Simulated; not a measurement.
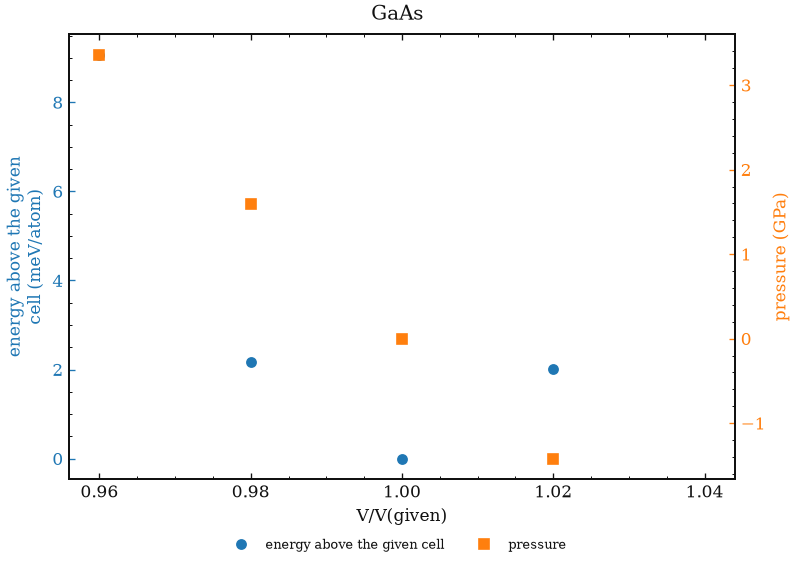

The plot gives the computed energy above the given cell and pressure against V/V(given) for GaAs, space group F-43m (No. 216).

The given structure:
```
Ga As
1.0
     0.00000    2.82156    2.82156
     2.82156    0.00000    2.82156
     2.82156    2.82156    0.00000
Ga As
1 1
Direct
  0.00000 0.00000 0.00000
  0.75000 0.75000 0.75000
```

How it was computed, with an electronic-structure code: plane-wave density functional theory, PAW datasets, Gaussian smearing 0.05 eV: equation of state, the given zero-pressure cell scaled in volume with shape and atoms relaxed (as far as symmetry leaves them free). Level: r2SCAN with D4, no spin polarisation. The state reached is without moments.

exact exchange fraction 0; fraction rule fixed; exchange screening 0 1/Å; wave cutoff 500 eV; k mesh 8×8×8.

V(given) is 22.46 Å³/atom.

The point at V/V(given) 1.04 is left out of the plot. What does the calculation give there?

```tsv
V/V(given)	energy above the given cell (meV/atom)	pressure (GPa)
1.04	7.82	-2.69
```

Timing: 5 of the runs behind this (inputs of 2 atoms) took 1.8 to 2.6 s of wall time each (median 1.8 s), on 4 threads of Arm Neoverse V1. Launch command: `dft run input.yaml --threads 4 --pin off --max-ram 8192MiB --backend cpu --events-out ev --progress --plain --runs-dir out`. The hosts were shared, and the program was a development build.
